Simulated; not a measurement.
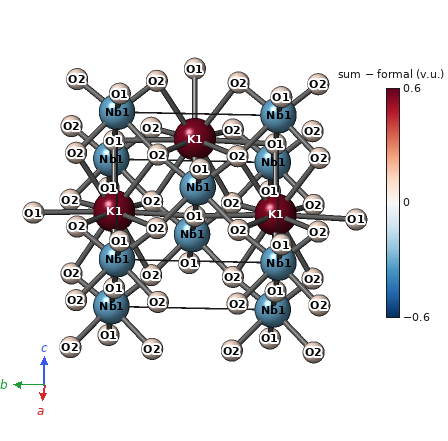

Atoms of KNbO3 in space group Amm2 coloured by their computed bond-valence sum less the size of their formal valence (view from a free direction).

Bond valence s = exp((R0 − d)/b), R0 fitted to published crystal structures with b = 0.37 Å; R0 in Å: K+–O 2.088; Nb5+–O 1.908.

Source of the atomic positions: coordinates from a relaxation with the program, DFT PBE+D3(BJ), scalar-relativistic, plane waves, PAW.

```
K Nb O
1.0
     3.97328    0.00000    0.00000
     0.00000    5.72448    0.00000
     0.00000    0.00000    5.75007
K Nb O
2 2 6
Direct
  0.50000 0.50000 0.98795
  0.50000 0.00000 0.48795
  0.00000 0.50000 0.50244
  0.00000 0.00000 0.00244
  0.50000 0.50000 0.46549
  0.00000 0.75324 0.21806
  0.00000 0.24676 0.21806
  0.50000 0.00000 0.96549
  0.00000 0.25324 0.71806
  0.00000 0.74676 0.71806
```

Site labels: K1 at 0.500, 0.500, 0.988; Nb1 at 0.000, 0.500, 0.502; O1 at 0.500, 0.500, 0.465; O2 at 0.000, 0.753, 0.218.

Which site departs most from its formal valence?

K1, whose sum is 1.56 against 1: it is overbonded, its bonds being short for the ion.

Give the sums of all sites.

```
site              x, y, z  formal valence  bond-valence sum  difference
  K1  0.500, 0.500, 0.988              +1              1.56        0.56
 Nb1  0.000, 0.500, 0.502              +5              4.70       -0.30
  O1  0.500, 0.500, 0.465              −2              2.08        0.08
  O2  0.000, 0.753, 0.218              −2              2.09        0.09
```

Is the structure strained by this measure?

The global instability index (root mean square of the differences over all atoms) is 0.29 v.u.: above 0.2, which by the usual rule of thumb marks a strained structure, or a parameter that doesn't suit the bond. Cells relaxed with PBE tend to have slightly long bonds, which would lower such sums; a cell held at other lengths needn't follow.

The PBE+D3(BJ) cell relaxation behind this (5 atoms in its input) took 4.9 min (wall time) on one thread (processor not recorded). The program was a development build.
